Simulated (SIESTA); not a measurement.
# A series of single points on CuPd

System: CuPd (Pm-3m, 2 atoms in the cell).
Method: Kohn-Sham DFT of a periodic cell, PBE, PseudoDojo 0.4 standard, converted to PSML, no spin polarisation (SIESTA 5.4.2).

The 7 runs differ only in the geometry, by an even scaling of the cell at fixed fractional positions. The structure derives from an entry of the Crystallography Open Database.

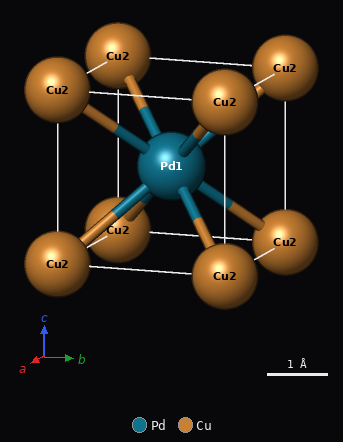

Figure 1. The structure of run 4 (ball-and-stick view of the cell of the calculation, seen slightly off an axis; atoms are numbered from 1 in the order of the input).

**Input of run 4**
```
SystemName                      Skaergaardite
SystemLabel                     CuPd
NumberOfSpecies                 2
NumberOfAtoms                   2
%block ChemicalSpeciesLabel
  1  46 Pd
  2  29 Cu
%endblock ChemicalSpeciesLabel

LatticeConstant                 1.0 Ang
%block LatticeVectors
     2.9880000000     0.0000000000     0.0000000000
     0.0000000000     2.9880000000     0.0000000000
     0.0000000000     0.0000000000     2.9880000000
%endblock LatticeVectors
AtomicCoordinatesFormat         Fractional
%block AtomicCoordinatesAndAtomicSpecies
     0.5000000000     0.5000000000     0.5000000000  1  Pd
     0.0000000000     0.0000000000     0.0000000000  2  Cu
%endblock AtomicCoordinatesAndAtomicSpecies

%block kgrid.MonkhorstPack
    9   0   0  0.0
    0   9   0  0.0
    0   0   9  0.0
%endblock kgrid.MonkhorstPack
XC.Functional                   GGA
XC.Authors                      PBE
PAO.BasisSize                   DZP
PAO.EnergyShift                 0.002 Ry
Mesh.Cutoff                     800 Ry
OccupationFunction              FD
ElectronicTemperature           0.05 eV
MaxSCFIterations                120
SCF.MustConverge                false
SCF.Mixer.Method                Pulay
SCF.Mixer.Weight                0.25
SCF.Mixer.History               8
SCF.DM.Tolerance                5.0e-05
SCF.H.Tolerance                 1.0e-03 eV
WriteForces                     true
Charge.Mulliken                 end
```

Command:
```bash
siesta < CuPd.fdf > CuPd.out 2>&1
```

Run 5 differs from it as follows:
```diff
-     2.9880000000     0.0000000000     0.0000000000
-     0.0000000000     2.9880000000     0.0000000000
-     0.0000000000     0.0000000000     2.9880000000
+     3.0077886562     0.0000000000     0.0000000000
+     0.0000000000     3.0077886562     0.0000000000
+     0.0000000000     0.0000000000     3.0077886562
```

**Results, with one run withheld**

| run | volume per atom (Å³) | free energy per atom, from the lowest run given (meV) | pressure (GPa) |
| --- | --- | --- | --- |
| 1 | 12.538 | 63.20 | 17.98 |
| 2 | 12.805 | 37.59 | 13.04 |
| 3 | 13.072 | 19.44 | 8.95 |
| 4 | 13.339 | 7.49 | 5.48 |
| 5 | 13.605 | ? | ? |
| 6 | 13.872 | 0.00 | −0.81 |
| 7 | 14.139 | 3.49 | −3.24 |

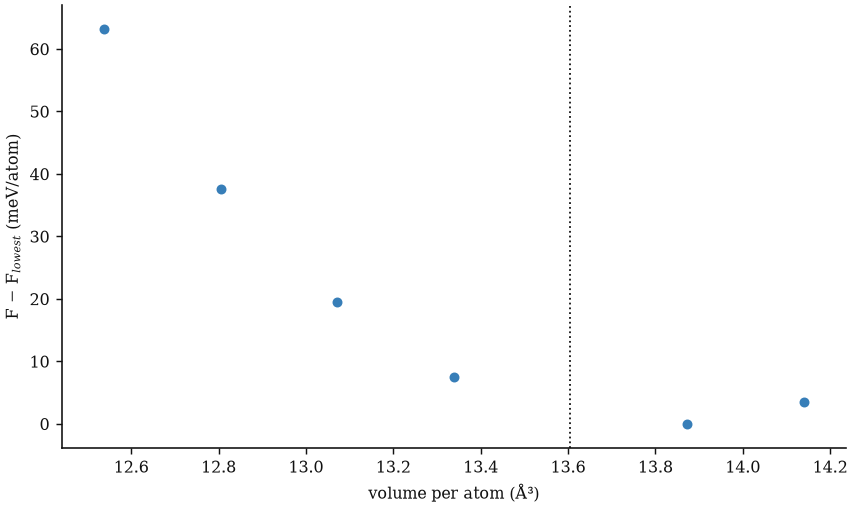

Figure 2. Free energy per atom of the runs given; the dotted line marks run 5.

Estimate the energy of run 5 from the others.

A cubic polynomial in V^(−2/3) (the Birch–Murnaghan form), fitted to the 6 runs given, misses them by at most 0.10 meV per atom. With x = V^(−2/3) − 0.17837 Å⁻², it reads F = 9.785 + 4334.8 x + 4.8096e+05 x² + 1.1167e+06 x³ (meV per atom). At run 5 it gives 1.23 meV per atom, and the run itself gives 1.08. The slope of the fit gives a pressure −dF/dV of 2.17 GPa there, and the run prints 2.22 GPa. The two needn't agree exactly: the fit is approximate, and the printed stress carries an error of its own. The fit has its minimum at 13.803 Å³ per atom, where V d²F/dV² gives 145 GPa: the bulk modulus at this level, since symmetry fixes the shape and the positions.

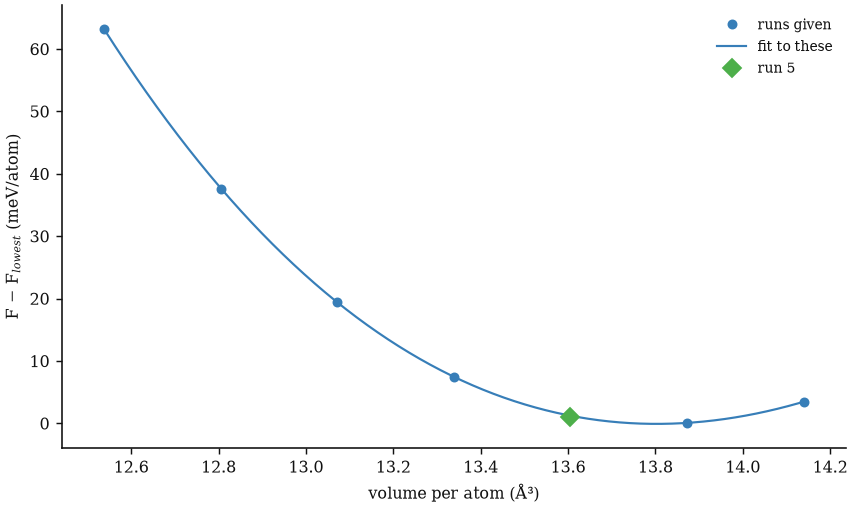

Figure 3. The fit and the withheld run.

**Some lines of the output (run 5)**
```
[...]
outcell: Cell volume (Ang**3)        :     27.2108
stepf: Fermi-Dirac step function
siesta: Etot    =     -8787.456073
siesta: FreeEng =     -8787.494720
        iscf     Eharris(eV)        E_KS(eV)     FreeEng(eV)     dDmax    Ef(eV) dHmax(eV)
siesta: E_KS(eV) =            -8845.7607
siesta: E_KS - E_eggbox =     -8845.7607
siesta: Etot    =     -8845.760718
siesta: FreeEng =     -8845.772984
siesta:         Fermi =      -5.958933
siesta: Cell volume =         27.210840 Ang**3
    Orbital volume contribution        =           2.558567 eV
```

Notes: Points of doubt noted for this run: mulliken charges of long orbitals. With a small basis of atomic orbitals these values can differ much from converged plane-wave results.

Run times: 7 timed runs behind this (PBE single point; inputs of 2 atoms) took 79 to 95 s of wall time each (median 87 s), on one thread of Arm Neoverse V1. The hosts were shared, so the times are rough.
